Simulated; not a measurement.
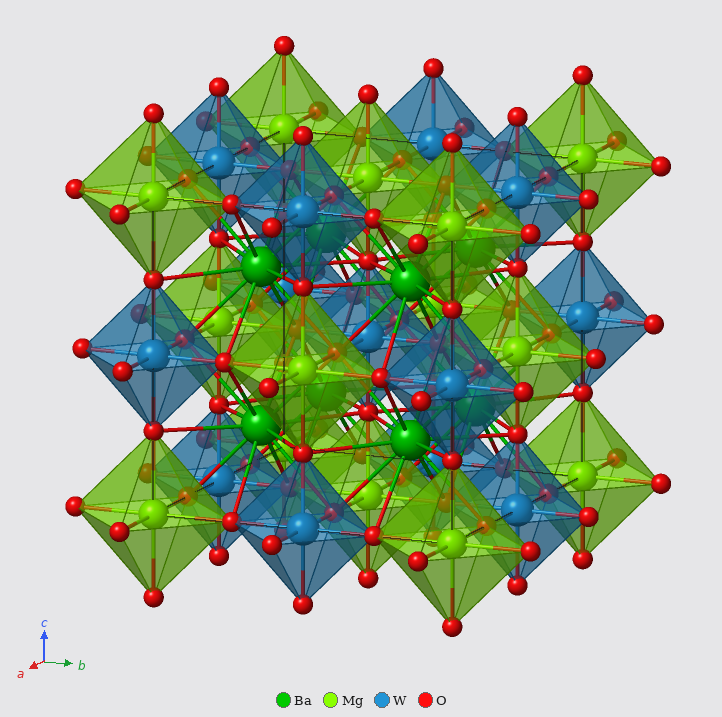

Crystal structure, polyhedral style, seen slightly off an axis. The edges of the conventional unit cell are marked. Some neighbours outside the box are added.

Ba$_{2}$MgWO$_{6}$, double perovskite (elpasolite, K₂NaAlF₆ type), space group Fm-3m (No. 225), a = 8.113 Å, b = 8.113 Å, c = 8.113 Å, α = 90.00°, β = 90.00°, γ = 90.00°. Its origin is a structure as deposited in the Crystallography Open Database. Earlier steps of the study, as a rule a relaxation of our own, may have changed the cell and positions, so they can lie some per cent off the listed ones. It was run through an electronic-structure code as a DFT input.

This one geometry was computed with an electronic-structure code (DFT, plane waves, PAW) at five levels of theory: PBE with spin-orbit coupling, PBE0, HSE06, r2SCAN and PBE. It was relaxed beforehand with r2SCAN.

Which level gives the highest pressure at this volume, and what does that say about its equilibrium volume?

Highest: PBE with spin-orbit coupling (3.6 GPa) and PBE (3.7 GPa), which points to the largest equilibrium volume. Lowest, with the smallest volume: PBE0 (-1.6 GPa) and HSE06 (-1.6 GPa). Levels within 0.5 GPa of each other can't be told apart.

How does the band gap change with the level of theory?

PBE with spin-orbit coupling: a gap of 2.96 eV, indirect; PBE: a gap of 2.99 eV, indirect; r2SCAN: a gap of 3.33 eV, indirect; HSE06: a gap of 4.34 eV, indirect; PBE0: a gap of 5.10 eV, indirect.

Collect the results in a table.

| level | cutoff (eV) | k-mesh of the run's cell | gap (eV) | pressure (GPa) |
| --- | --- | --- | --- | --- |
| PBE with spin-orbit coupling | 420 | 6×6×6 | 2.96 | 3.6 |
| PBE0 | 420 | 4×4×4 | 5.10 | -1.6 |
| HSE06 | 420 | 4×4×4 | 4.34 | -1.6 |
| r2SCAN | 500 | 6×6×6 | 3.33 | 0.0 |
| PBE | 420 | 6×6×6 | 2.99 | 3.7 |

Gaps are taken on the k-mesh, the band path or extra points of each run.

Time and hardware: 5 timed runs behind this (inputs of 10 atoms) needed 5.9 to 79 s of wall time each (median 14 s), on 2 threads of AMD EPYC 7R13 (Zen 3), plus one NVIDIA H100 GPU for 3 of the runs. Of these: PBE band structure, 5.9 s on 2 threads; r2SCAN single point, 6.6 s on 2 threads; HSE06 single point, 75 s on one NVIDIA H100 GPU, with 2 threads; PBE0 single point, 79 s on one NVIDIA H100 GPU, with 2 threads. This isn't a like-for-like benchmark. The hosts were shared, and the program was a development build.
